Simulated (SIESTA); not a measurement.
**CdS: 7 runs along one coordinate**

System: CdS (F-43m, 2 atoms in the cell).
Method: Kohn-Sham DFT of a periodic cell, PBEsol, PseudoDojo 0.4 standard, converted to PSML, no spin polarisation (SIESTA 5.4.2).

The 7 runs differ only in the geometry, by an even scaling of the cell at fixed fractional positions. The structure derives from an entry of the Crystallography Open Database.

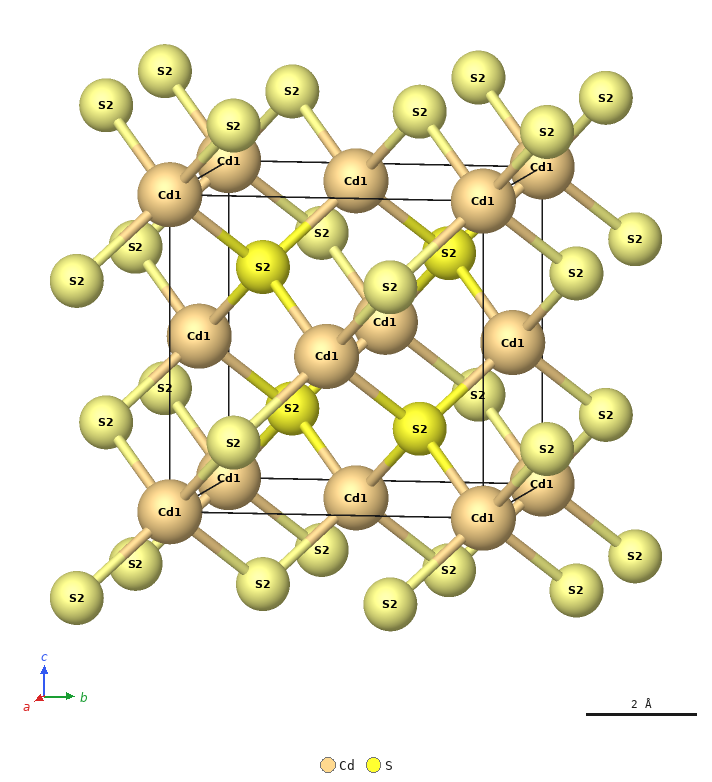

Figure 1. The structure of run 4 (ball-and-stick view of the cell 4 times as large as that of the calculation, set on its symmetry axes, seen slightly off an axis; neighbours outside the cell are drawn fainter; atoms are numbered from 1 in the order of the input). An atom can appear more than once, as a periodic image.

### Input of run 4
```
SystemName                      Hawleyite
SystemLabel                     CdS
NumberOfSpecies                 2
NumberOfAtoms                   2
%block ChemicalSpeciesLabel
  1  48 Cd
  2  16 S
%endblock ChemicalSpeciesLabel

LatticeConstant                 1.0 Ang
%block LatticeVectors
     0.0000000000     2.9165000000     2.9165000000
     2.9165000000     0.0000000000     2.9165000000
     2.9165000000     2.9165000000     0.0000000000
%endblock LatticeVectors
AtomicCoordinatesFormat         Fractional
%block AtomicCoordinatesAndAtomicSpecies
     0.0000000000     0.0000000000     0.0000000000  1  Cd
     0.7500000000     0.7500000000     0.7500000000  2  S
%endblock AtomicCoordinatesAndAtomicSpecies

%block kgrid.MonkhorstPack
    8   0   0  0.0
    0   8   0  0.0
    0   0   8  0.0
%endblock kgrid.MonkhorstPack
XC.Functional                   GGA
XC.Authors                      PBEsol
PAO.BasisSize                   DZP
PAO.EnergyShift                 0.003 Ry
Mesh.Cutoff                     800 Ry
OccupationFunction              FD
ElectronicTemperature           0.05 eV
MaxSCFIterations                120
SCF.MustConverge                false
SCF.Mixer.Method                Pulay
SCF.Mixer.Weight                0.25
SCF.Mixer.History               8
SCF.DM.Tolerance                5.0e-05
SCF.H.Tolerance                 1.0e-03 eV
WriteForces                     true
Charge.Mulliken                 end
BandLinesScale                  ReciprocalLatticeVectors
%block BandLines
    1    0.000000   0.000000   0.000000  \Gamma
   12    0.500000   0.000000   0.500000  X
    6    0.500000   0.250000   0.750000  W
    4    0.375000   0.375000   0.750000  K
   13    0.000000   0.000000   0.000000  \Gamma
   11    0.500000   0.500000   0.500000  L
    8    0.625000   0.250000   0.625000  U
    4    0.500000   0.250000   0.750000  W
    9    0.500000   0.500000   0.500000  L
    8    0.375000   0.375000   0.750000  K
    1    0.625000   0.250000   0.625000  U
    4    0.500000   0.000000   0.500000  X
%endblock BandLines
%block PAO.Basis
  Cd 5
  n=4 0 2
    2.625 0.000
  n=5 0 2
    7.504 0.000
  n=4 1 2
    2.973 0.000
  n=5 1 1
    7.504
  n=4 2 2
    4.584 0.000
%endblock PAO.Basis
```

Command:
```bash
siesta < CdS.fdf > CdS.out 2>&1
```

Lattice vectors (Å) and fractional positions of run 4:
```
   0.000000    2.916500    2.916500
   2.916500    0.000000    2.916500
   2.916500    2.916500    0.000000
Cd  0.000000  0.000000  0.000000
S   0.750000  0.750000  0.750000
```

Run 3 has the same physical settings and fractional positions; its lattice vectors (Å) are:
```
   0.000000    2.896926    2.896926
   2.896926    0.000000    2.896926
   2.896926    2.896926    0.000000
```

### Results, with one run withheld

| run | volume per atom (Å³) | free energy per atom, from the lowest run given (meV) | pressure (GPa) | gap on the mesh (eV) |
| --- | --- | --- | --- | --- |
| 1 | 23.319 | 20.52 | 4.64 | 1.40 |
| 2 | 23.815 | 8.87 | 2.94 | 1.34 |
| 3 | 24.312 | ? | ? | ? |
| 4 | 24.808 | 0.00 | 0.03 | 1.24 |
| 5 | 25.304 | 1.79 | −1.15 | 1.18 |
| 6 | 25.800 | 7.10 | −2.27 | 1.13 |
| 7 | 26.296 | 15.68 | −3.23 | 1.08 |

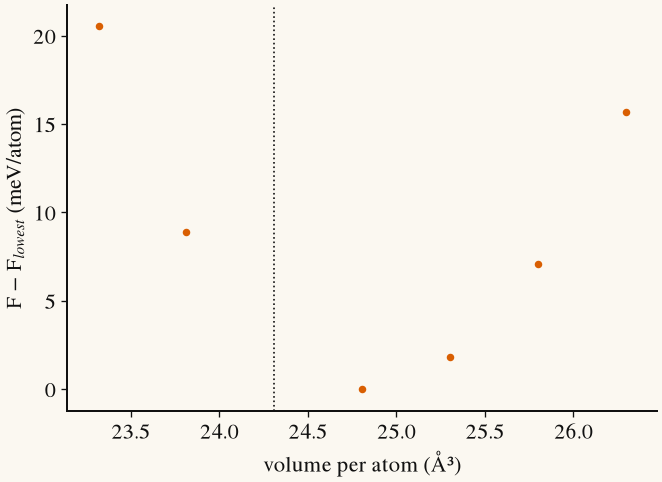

Figure 2. Free energy per atom of the runs given; the dotted line marks run 3.

Fit the runs given and predict run 3.

A cubic polynomial in V^(−2/3) (the Birch–Murnaghan form), fitted to the 6 runs given, misses them by at most 0.02 meV per atom. With x = V^(−2/3) − 0.11742 Å⁻², it reads F = 3.4097e-05 − 141.89 x + 8.0893e+05 x² + 1.7421e+06 x³ (meV per atom). At run 3 it gives 2.20 meV per atom, and the run itself gives 2.17. The slope of the fit gives a pressure −dF/dV of 1.41 GPa there, and the run prints 1.42 GPa. The fit has its minimum at 24.826 Å³ per atom, where V d²F/dV² gives 64.1 GPa: the bulk modulus at this level, since symmetry fixes the shape and the positions. The gap on the mesh goes, without turning, from 1.40 eV in run 1 to 1.08 eV in run 7; run 3 has 1.29 eV. These are gaps of this functional on this mesh, which can miss the band edges; they aren't the measured gap.

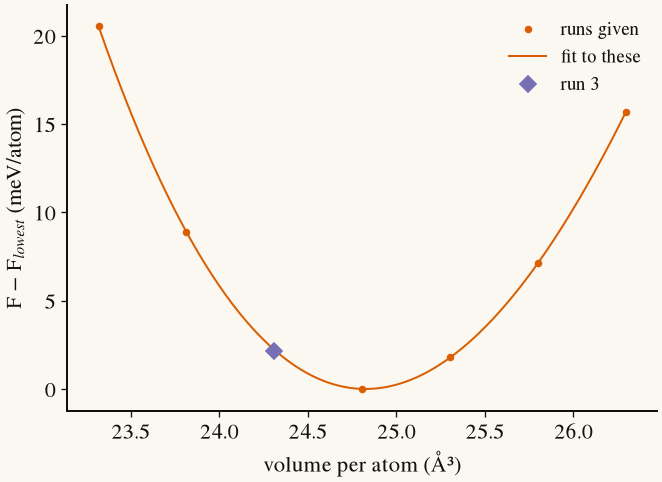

Figure 3. The fit and the withheld run.

### Some lines of the output (run 3)
```
[...]
outcell: Cell volume (Ang**3)        :     48.6230
stepf: Fermi-Dirac step function
siesta: Etot    =     -5066.210745
siesta: FreeEng =     -5066.210745
        iscf     Eharris(eV)        E_KS(eV)     FreeEng(eV)     dDmax    Ef(eV) dHmax(eV)
siesta: E_KS(eV) =            -5068.0023
siesta: E_KS - E_eggbox =     -5068.0023
siesta: Etot    =     -5068.002291
siesta: FreeEng =     -5068.002291
siesta:         Fermi =      -4.328641
siesta: Cell volume =         48.623029 Ang**3
    Orbital volume contribution        =           1.465701 eV
```

Notes: Points of doubt noted for this run: mulliken charges mean little with such far-reaching orbitals. With a small basis of atomic orbitals these values can differ much from converged plane-wave results.

Wall-clock times with 2 atoms in the input: PBEsol band structure, 21 s on one thread of Arm Neoverse V2; PBEsol single point (6 runs), 22 to 25 s each on one thread of Arm Neoverse V1. Launch command of the longest: `siesta CdS.fdf > CdS.out 2>&1`. The times give a sense of scale, and aren't a controlled comparison. The hosts were shared, so the times are rough.
